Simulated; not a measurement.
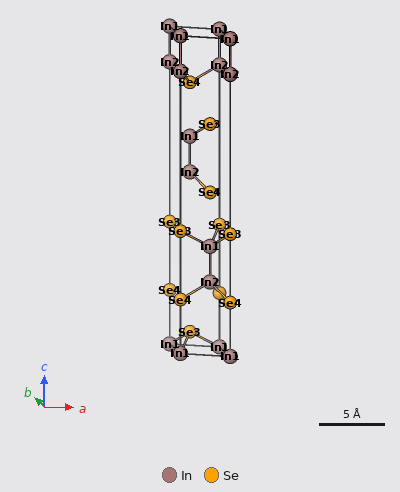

*The structure (ball-and-stick view of the cell 3 times as large as that of the calculation, set on its symmetry axes, seen slightly off an axis; atoms are numbered from 1 in the order of the input).*

## Band-structure calculation of InSe

The run: band-structure calculation of InSe (R3m, 4 atoms in the cell). Method and program: DFT PBE+D3(BJ), scalar-relativistic, plane waves, PAW, no spin polarisation.

The structure derives from an entry of the Crystallography Open Database. Figures and captions count atoms from 1; the log counts them from 0 in places.

**What the program printed**
```
basis.fft_grid_basis auto: the FFT boxes are laid along the combinations [[1, -1, 0], [0, 1, 0], [0, -1, 1]] of the cell's own vectors, 4.037, 8.624 and 4.037 Å long. The dense box has 27×60×27 points. Along the cell's own vectors, as sized, it would have 60×60×60, 4.94 times as many. Of the 6 symmetry operations that the crystal satisfies within crystal.symmetry.tolerance (time reversal apart; of a slab, those that keep its plane) the dense box along the cell's own vectors carries 6, and the one as laid loses 4 of those. basis.fft_grid_basis: typed keeps the cell's own vectors: state it where this run's energies or levels are differenced outside the engine with another run's, or held beside a run that keeps those vectors. Those combinations have planes normal to reciprocal vector 3, as the cell's own vectors have. Each planar average written beside output.write_density, output.write_potential has a row for each plane of the box: 27. The volumetric files lie along those combinations, not along the cell's own vectors: a cube or XSF file states them, and fields.json those of NumPy files.
scf.n_extra_bands = 10 over 29 filled bands (N_el = 58.0): the run solves 39 bands
Engine: dft, aarch64-unknown-linux-gnu
Pseudopotentials: kind: paw
Pseudopotential: In, paw, valence charge 13, recommended cutoff 420 eV (normal), In.paw
Pseudopotential: Se, paw, valence charge 16, recommended cutoff 420 eV (normal), Se.paw
Functional definition: PBE
  parameter kappa = 0.804
  parameter beta = 0.06672455060314922
  exchange = pbe_x(kappa = kappa, mu = beta*pi^2/3)
  correlation = pbe_c(beta = beta)
Crystal: 4 atoms, lattice volume = 117.183 Å³
Basis set: ecut = 420 eV, 2295 PW (Γ), FFT grids on a1−a2, a2, −a2+a3, exchange–correlation on 54×120×54 points (8 copies of the dense FFT grid, shifted against one another)
Bands: 39, of which v1, the nominal top of the filled ones, is band 29 counted from 1 (28 counted from 0)
Symmetry: 6 space group operations
Space group: R3m (ITA 160), of the structure as read, at distance tolerance 4.9e-5 Å
k-points: 189 of 1728 (time reversal used)
Non-local potential: In, projectors of the file, l = 0: 2, l = 1: 2, l = 2: 2, l = 3: 2
Non-local potential: Se, projectors of the file, l = 0: 2, l = 1: 2, l = 2: 3, l = 3: 1
PAW form: soft (Blöchl's): semilocal exchange-correlation on the pseudo side does not see the compensation charge
PAW one-centre angular grid: In, 590 points (default); XC on 64 Gauss nodes
PAW one-centre angular grid: Se, 590 points (default); XC on 64 Gauss nodes
Initial density: superposition of atomic densities (neutral atoms: chi_scale 0, normalization atom), corrected by the library's trained network
Initial wavefunctions: pseudopotential atomic-orbital guess
Functional: x = pbe(κ = 0.804, μ = 0.2195149727645171), c = pbe(β = 0.06672455060314922)
SCF iter   1: F=—  HF=-22137.086793 eV  |F-HF|=—  |Δ(HF+E_count)|=         —  Δρ=1.67e-3  dr2=8.23e-3  ethr=1.77e-3  ⟨swp⟩=6.8  Hψ=31655  notcnv=0  defer=33
preconditioner: auto → Resta (q_TF=auto, 2.427 Å⁻¹)  ε∞=2.9  [insulator: Δε(μ)=0.294 eV  Ē_g=15.507 eV  σ=0.020 eV  W_gap=1.00  n_scr=30 (ndim 8)  ℏωp=21.1 eV  f_vac=0.083  D(μ)=0.00/eV (n_scr^D=0)  ε∞_Penn≈2.9]
SCF iter   2: F=—  HF=-22137.083318 eV  |F-HF|=—  |Δ(HF+E_count)|=   3.48e-3  Δρ=8.28e-4  dr2=8.53e-4  ethr=1.42e-5  ⟨swp⟩=2.2  Hψ=13614  notcnv=0  defer=807
SCF iter   3: F=—  HF=-22137.083288 eV  |F-HF|=—  |Δ(HF+E_count)|=   2.94e-5  Δρ=4.22e-4  dr2=1.90e-4  ethr=1.47e-6  ⟨swp⟩=2.0  Hψ=9827  notcnv=0  defer=807
SCF iter   4: F=—  HF=-22137.083403 eV  |F-HF|=—  |Δ(HF+E_count)|=   1.15e-4  Δρ=1.17e-4  dr2=1.19e-5  ethr=3.27e-7  ⟨swp⟩=2.0  Hψ=10155  notcnv=0  defer=807
SCF iter   5: F=—  HF=-22137.083397 eV  |F-HF|=—  |Δ(HF+E_count)|=   5.85e-6  Δρ=3.02e-5  dr2=2.53e-6  ethr=2.05e-8  ⟨swp⟩=2.0  Hψ=11657  notcnv=0  defer=807
SCF iter   6: F=—  HF=-22137.083399 eV  |F-HF|=—  |Δ(HF+E_count)|=   1.77e-6  Δρ=1.00e-5  dr2=1.48e-7  ethr=4.36e-9  ⟨swp⟩=2.1  Hψ=10399  notcnv=0  defer=807
SCF iter   7: F=-22137.083399 eV  HF=-22137.083399 eV  |F-HF|=8.35e-9  |Δ(HF+E_count)|=   1.38e-7  Δρ=2.75e-6  dr2=1.37e-8  ethr=1.72e-10  ⟨swp⟩=13.2  Hψ=53258  notcnv=0
SCF 1 converged in 7 iterations: F = -22137.083399 eV  dr2 = 1.37e-8
  greatest PAW one-centre occupation: 1.000 electrons in one spin orbital (limit 2), on the Se atom at site 3 (counted from 0), in its partial waves of l = 2
NSCF: frozen V_eff on 101 k-points
NSCF: frozen V_eff on 580 k-points
SCF converged after 7 iterations
Free energy (F): -22137.083399 eV
Harris-Foulkes:  -22137.083399 eV  (|F-HF|=8.35e-9)
Internal energy: -22137.083399 eV  (E = F + TS)
E sigma→0 (E₀):  -22137.083399 eV
Fermi energy:    7.458479 eV
--- Per-component energies (eV) ---
  E_band       = -912.662766
  E_kinetic    = 722.366800
  E_local      = -7874.536397  (includes V_loc(G=0)·N_el)
  E_nonlocal   = -457.050566
  E_hartree    = 3630.075850
  E_xc         = -638.641894
  E_vxc        = -394.388491  (∫ρ·V_xc dr)
  E_paw        = -12132.686029  (= ΣΔE_a)
  E_vpaw       = -169.206864  (= ΣTr[D̂ρ^β])
  E_aug_tail   = -0.001157  (compensation charges beyond the density's cutoff)
  E_ewald      = -5385.410958
  E_disp       = -1.199050  (pairwise vdW)
  E_smearing   = -0.000000  (= −TS)
  E_closure    = -0.000000  (closes the sum)
  Σ components = -22137.083399   (vs F -22137.083399, Δ=0.00e0)
--- Forces (eV/Å), atoms counted from 1 ---
  atom   1  In     0.00000000    -0.00000000    -0.00029405
  atom   2  In     0.00000000     0.00000000     0.00028277
  atom   3  Se    -0.00000000    -0.00000000    -0.00016206
  atom   4  Se    -0.00000000     0.00000000     0.00020843
  max |Σ_I F_I| component: 3.51e-5 eV/Å
--- Stress (GPa, compression-positive) ---
       -0.001979       0.000000       0.000000
        0.000000      -0.001979       0.000000
        0.000000       0.000000       0.000065
  P = ⅓ Tr σ = -0.0013 GPa (-0.013 kbar)
--- Band table (eV; the first three rows and the last of 189) ---
  k-point 0: bands = ["-40.1864", "-40.1864", "-40.1811", "-40.1811", "-40.1587", "-40.1587", "-40.1551", "-40.1551", "-40.1485", "-40.1454", "-7.5331", "-7.3456", "-7.3456", "-7.2614", "-7.2614", "-7.2544", "-7.2544", "-7.0788", "-7.0788", "-7.0494", "-6.2244", "-5.7629", "0.9500", "3.9018", "5.7128", "5.9250", "5.9250", "6.0661", "6.0661", "9.0015", "9.3225", "11.5522", "11.5522", "12.4057", "12.6903", "12.6903", "14.7533", "16.0087", "16.3023"]
  k-point 1: bands = ["-40.1864", "-40.1864", "-40.1811", "-40.1811", "-40.1587", "-40.1587", "-40.1551", "-40.1551", "-40.1485", "-40.1454", "-7.5327", "-7.3719", "-7.3446", "-7.2868", "-7.2566", "-7.2563", "-7.2510", "-7.0981", "-7.0794", "-7.0230", "-6.1487", "-5.7017", "1.0018", "3.7605", "5.3394", "5.7705", "5.8336", "5.9962", "6.1171", "9.1497", "9.6977", "11.1492", "11.6190", "12.3164", "12.6071", "12.8515", "14.8300", "15.4918", "16.1920"]
  k-point 2: bands = ["-40.1864", "-40.1864", "-40.1811", "-40.1811", "-40.1588", "-40.1587", "-40.1551", "-40.1551", "-40.1485", "-40.1454", "-7.5358", "-7.4282", "-7.3488", "-7.3428", "-7.2613", "-7.2437", "-7.2407", "-7.1157", "-7.0810", "-6.9887", "-5.9461", "-5.5348", "1.1357", "3.3570", "4.5548", "5.5170", "5.6124", "5.8043", "6.2299", "9.3348", "9.9497", "10.8990", "11.7683", "11.7986", "13.0099", "13.2317", "14.1351", "15.5262", "16.1757"]
  k-point 188: bands = ["-40.1864", "-40.1864", "-40.1811", "-40.1811", "-40.1587", "-40.1587", "-40.1551", "-40.1551", "-40.1485", "-40.1454", "-7.5333", "-7.3459", "-7.3459", "-7.2612", "-7.2612", "-7.2545", "-7.2545", "-7.0786", "-7.0786", "-7.0569", "-6.0952", "-5.9039", "1.3247", "2.9544", "5.8555", "5.8555", "6.1442", "6.1442", "7.3097", "7.6073", "9.4029", "11.4534", "11.4534", "12.8401", "12.8401", "13.0674", "15.1309", "15.9194", "15.9194"]
--- Löwdin populations: 4 sites ---
  site symbol       q [e]
     0     In     12.7692
     1     In     12.7684
     2     Se     16.1823
     3     Se     16.1761
  spilling = 0.001791 (of n_electrons = 58.000000)
--- Bader charges: 4 sites ---
  site symbol  charge [e]  shift [e]
     0     In      0.6910     0.0017
     1     In      0.6903     0.0017
     2     Se     -0.6903     0.0017
     3     Se     -0.6910     0.0017
  estimated error of the sums over rays = 3.3e-4 e
```

**File bader_charges.tsv**
```
# site	symbol	x_ang	y_ang	z_ang	partial_charge_e	electrons	volume_ang3	relative_density_drop	shared_charge_e	partial_wave_shift_e
# quadrature_error_electrons = 3.3e-4
0	In	0.0000	0.0000	-0.0096	0.69101	48.30899	25.29	-	0.69101	0.00166
1	In	0.0000	0.0000	2.7837	0.69027	48.30973	25.42	-	0.69027	0.00167
2	Se	0.0000	0.0000	15.3116	-0.69028	34.69028	33.38	-	-0.69028	0.00166
3	Se	0.0000	0.0000	20.6713	-0.69099	34.69099	33.10	-	-0.69099	0.00167
```

**File populations.tsv**
```
# site	symbol	l	j	q
# orbitals = lowdin
# n_electrons = 58.000000
# spilling = 0.001791
0	In	0_5S	-	1.139722
0	In	1_5P	-	1.642969
0	In	2_4D	-	9.986546
1	In	0_5S	-	1.140082
1	In	1_5P	-	1.641908
1	In	2_4D	-	9.986448
2	Se	0_4S	-	1.758089
2	Se	1_4P	-	4.424548
2	Se	2_3D	-	9.999667
3	Se	0_4S	-	1.755976
3	Se	1_4P	-	4.420436
3	Se	2_3D	-	9.999721
```

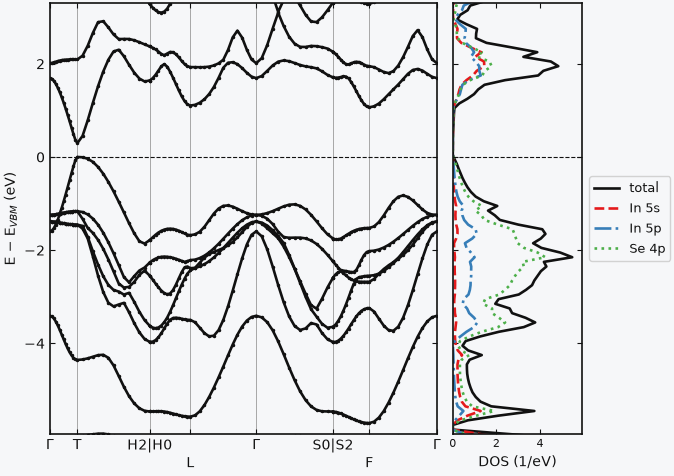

*Band structure along Γ–T–H2|H0–L–Γ–S0|S2–F–Γ and density of states (projected on Löwdin-orthogonalised atomic shells), with energies from the valence-band top.*

There is a gap of 0.30 eV on this path, direct, at T.

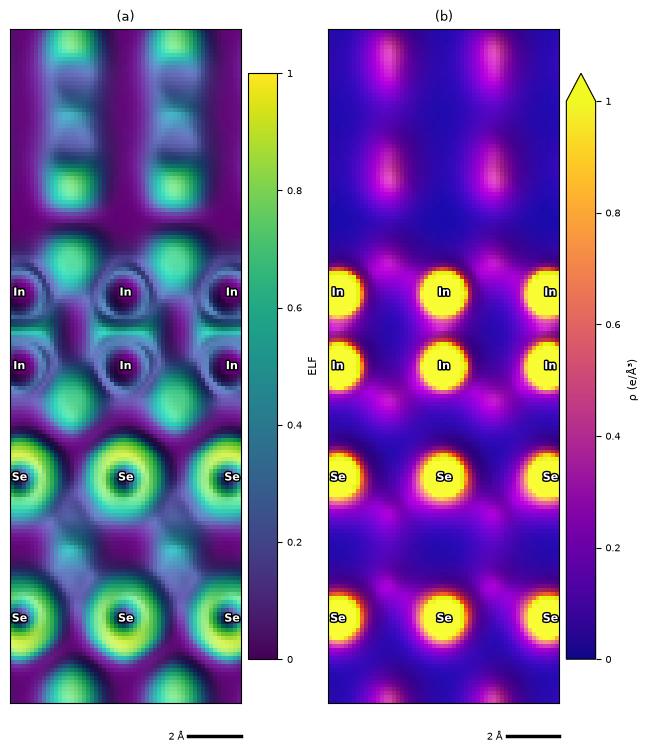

*(a) ELF; (b) valence pseudo-density on the (100) plane of the conventional cell.*

Atoms in the plane: In and Se. In–In (2.79 Å): the density is about 0.34 e/Å³ at the midpoint; the ELF is about 0.55 at the midpoint. Away from the nuclei the density in this plane falls to 0.008 e/Å³ at its lowest. In a PAW calculation such maps are meaningful between the atoms, not at the nuclei.

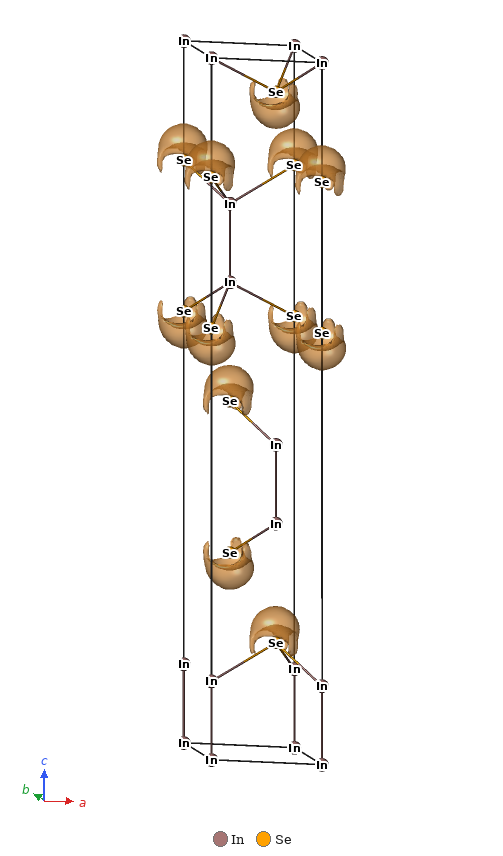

*Isosurface of the ELF at 0.8 (orange), seen slightly off an axis. Only the valence region is drawn (cores and ρ < 0.01 e/Å³ removed). Sticks mark near contacts. The outline is the cell set on symmetry axes.*

Values along some short contacts: In–Se (2.66 Å): the ELF is about 0.50 at the midpoint. In–In (2.79 Å): the ELF is about 0.55 at the midpoint.

The run was set up as follows.

**The input**
```yaml
crystal:
  lattice:
    - [2.0184887238, 1.1653750081, 8.3027172717]
    - [-2.0184887238, 1.1653750081, 8.3027172717]
    - [0.0, -2.3307500161, 8.3027172717]
  atoms:
    - { symbol: In, position: [-0.0003856653, -0.0003856653, -0.0003856653] }
    - { symbol: In, position: [0.1117587351, 0.1117587351, 0.1117587351] }
    - { symbol: Se, position: [0.6147242529, 0.6147242529, 0.6147242529] }
    - { symbol: Se, position: [0.8299026773, 0.8299026773, 0.8299026773] }
basis:
  ecutwfc: 420
kpoints:
  mp_grid: { grid: [12, 12, 12] }
  band_path:
    path:
      - [[0.0, 0.0, 0.0], [-0.5, -0.5, -0.5], [-0.5, -0.17980075, -0.82019925]]
      - [[-0.17980075, 0.17980075, -0.5], [0.0, 0.0, -0.5], [0.0, 0.0, 0.0], [0.0, 0.33990037, -0.33990037]]
      - [[-0.33990037, 0.0, -0.66009963], [-0.5, 0.0, -0.5], [0.0, 0.0, 0.0]]
    npoints: 14
hamiltonian:
  xc: pbe
  dispersion: d3bj
scf:
  occupations: { method: gaussian, width: 0.02 }
  n_extra_bands: 10
output:
  forces: true
  stress: true
  eigenvalues: true
  populations: true
  dos: { projected: true, de: 0.02, nscf_kmesh: { grid: [18, 18, 18] } }
  bader: true
  write_density: true
  write_potential: true
  elf: true
  volumetric_format: npy
```

Command:
```bash
dft run input.yaml --threads 4 --pin off --max-ram 10240MiB --backend cpu --events-out ev --progress --plain --runs-dir out
```

**Results in brief**

```tsv
quantity	value
outcome	converged
space group (tolerance 0.01 Å)	R3m (160)
electrons treated	58
free energy	−22137.0834 eV
Fermi energy	7.458 eV
gap on the k-point mesh	0.30 eV
gap on the band path	0.30 eV
pressure	0.00 GPa
largest force (length of the vector)	under 0.001 eV/Å
hardware	4 threads of Arm Neoverse V2, 24 GiB of memory available, shared host
wall time	75 s (CPU time 5 min)
peak memory	1.6 GiB
```
